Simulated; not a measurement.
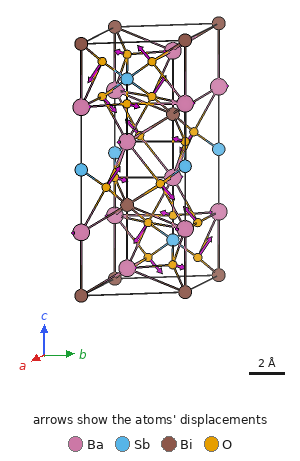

Phonons of crystalline Ba₂BiSbO₆, space group R-3 (No. 148), at the zone centre. The optical levels lie at 20 (×2), 88, 89, 111 (×2), 116 (×2), 137, 144 (×2), 175, 200 (×2), 256, 282, 297 (×2), 306, 335 (×2), 492, 501 (×2), 514 (×2), 656 cm⁻¹. One mode is drawn. The purple arrows give the relative displacements of the atoms. Style: ball-and-stick. Shown: the conventional cell (3 times the calculation's cell), slightly off an axis. Lengths and directions refer to the drawn axes.

Level of theory: DFT PBEsol, scalar-relativistic, plane waves, PAW. Set-up: plane-wave cutoff 420 eV; k-point mesh 6 × 6 × 6; occupations gaussian; smearing width 0.05 eV; no spin polarisation.

Frequencies are those without the non-analytic (LO–TO) term.

### Which of these frequencies is the drawn mode's?

The level at 20 cm⁻¹. This is the E_g mode (doubly degenerate; one member of the set is drawn), the lowest optical level, Raman-active by symmetry. The Sb and Bi atoms stay at rest; atoms of one kind move against one another, with no net shift of any sublattice; the kinetic energy is shared as O 87 %, Ba 13 %.

The PBEsol phonon run behind this took 3.7 min of wall time on 2 threads of Intel Xeon 6975P-C (Granite Rapids), with a peak memory of 1.1 GiB. Launch command: `dft run input.yaml --threads 2 --pin off --max-ram 5120MiB --backend cpu --events-out ev --progress --plain --runs-dir out`. The host was shared with other jobs. The program was a development build.
